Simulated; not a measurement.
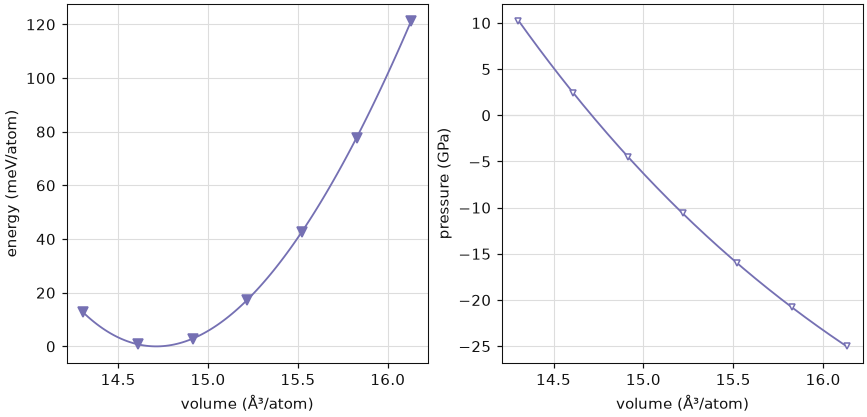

Calculation: plane-wave DFT, no spin polarisation; energies at scaled volumes of the given cell, shape and fractions fixed, counted from the fit's minimum, third-order Birch-Murnaghan fit. Level: LDA.

- k mesh: 12×12×12
- occupations: Fermi–Dirac
- smearing width: 0.05 eV
- potentials: built-in PAW
- wave cutoff: 420 eV
- density cutoff: 1680 eV

Cell as given: a = 4.806 Å, b = 4.806 Å, c = 4.806 Å, α = 146.47°, β = 131.29°, γ = 60.43°; 3 atoms.

**Figure.** Energy and pressure against volume for Pt₂W, space group Immm (No. 71).

A third-order Birch–Murnaghan fit gives V0 = 14.71 Å³/atom, B0 = 341 GPa and B′ = 5.0. The energy is 13 meV/atom at volume 14.30 Å³/atom and 121 meV/atom at 16.13 Å³/atom; the lowest computed point is at volume 14.61 Å³/atom (1 meV/atom). The pressure falls from 10.26 GPa at volume 14.30 Å³/atom to −25.02 GPa at 16.13 Å³/atom, and changes sign near 14.72 Å³/atom.

Limits of the calculation: spin-orbit coupling left out, heavy elements; the atomic fractions, and in a volume scan the shape, are frozen while scaling, which makes layered, chain and framework solids too stiff.

Time and hardware: a run of the LDA equation of state behind this (3 atoms in its input) needed 1.8 min of wall time on 2 threads of Arm Neoverse N1. The host was shared, and the program was a development build.
